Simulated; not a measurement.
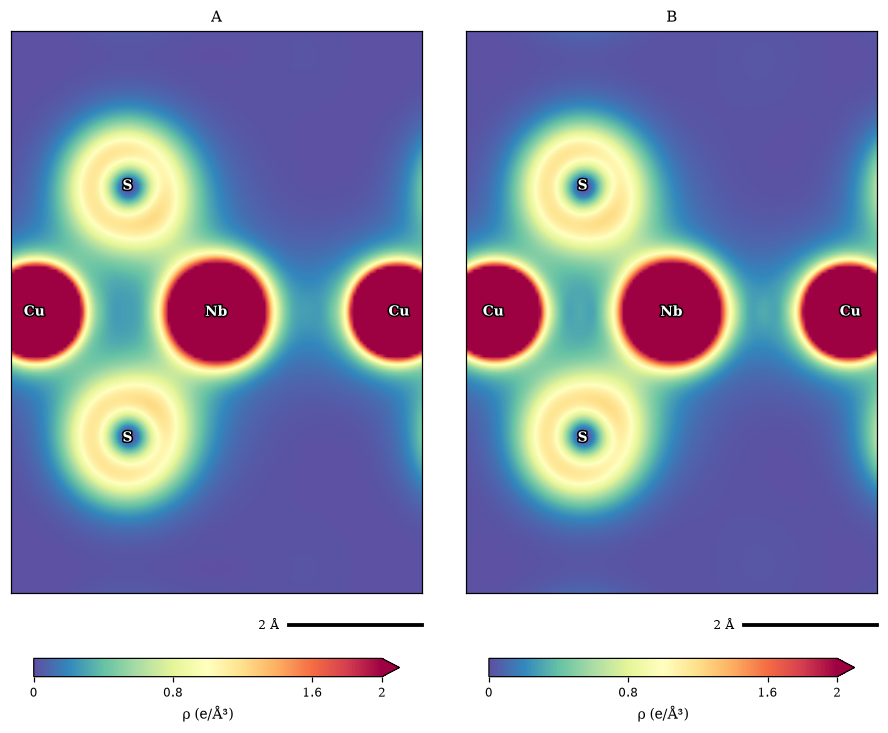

NbCu3S4. The valence electron density of two cells that differ in size, on the (101) plane of each (indices in the axes of the calculation cell), at one length scale and on one colour scale: A has 20.6 Å³ an atom and B 19.3.

Theory: DFT PBE, scalar-relativistic, plane waves, PAW.

The density is the valence pseudo-density of a PAW calculation; it isn't the true density close to the nuclei.

Q: What does the compression do to the bonding and the properties?

A: From the larger cell to the smaller, Cu–S goes from 2.36 to 2.32 Å, and the density at its midpoint from 0.48 to 0.51 e/Å³; Nb–S goes from 2.32 to 2.32 Å; the pressure goes from 1.3 to 4.5 GPa.

Timing: of two timed runs behind this (PBE relaxation; inputs of 8 atoms), the shorter took 36 s of wall time and the longer 38 s, on 2 threads of Arm Neoverse V1. The hosts were shared, so the times are rough. The program was a development build.
